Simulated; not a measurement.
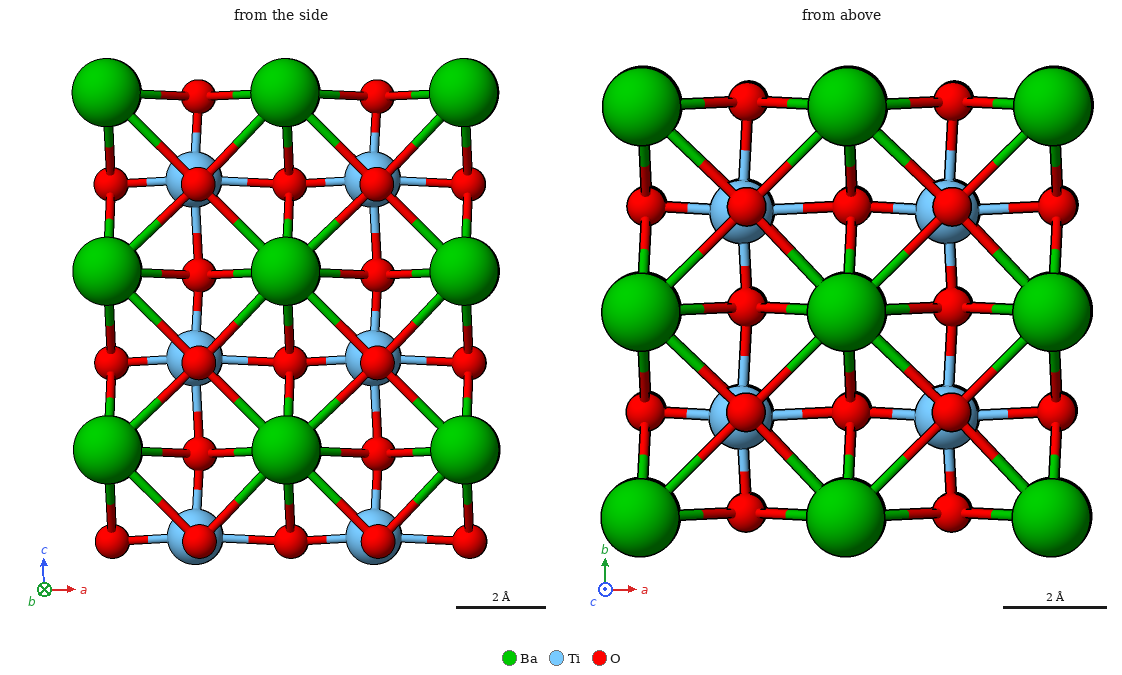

A ball-and-stick picture of a periodic slab, seen from the side and from above. The surface normal points up in side views; the vacuum is left out. 2×2 cells are drawn in the plane, with atoms at the edges repeated.

The cell holds 3 Ba, 3 Ti, 9 O.

Q: What is exposed at the top and at the bottom?

A: The top face ends in Ba and O, the bottom face in O and Ti. The faces differ, so the slab can carry a dipole.

Q: Give the thickness from the bottom atom to the top atom.

A: About 10 Å from the lowest to the highest atom.

Q: What layers make up the slab, from top to bottom?

A: Six planes: BaO / TiO2 / BaO / TiO2 / BaO / TiO2.

Its origin is a structure as deposited in the Crystallography Open Database. The crystal was then opened or pressed together across a cut. A calculation with the program used it as input.

At this level of theory the run's own cell isn't at rest (forces up to 1.6 eV/Å), so its distances can differ from those at equilibrium, the more so the softer the solid.

The r2SCAN single point behind this (15 atoms in its input) took 37 s (wall time) on 2 threads of Intel Xeon 6975P-C (Granite Rapids), with a peak memory of 1.3 GiB. The host was shared with other jobs. The program was a development build.
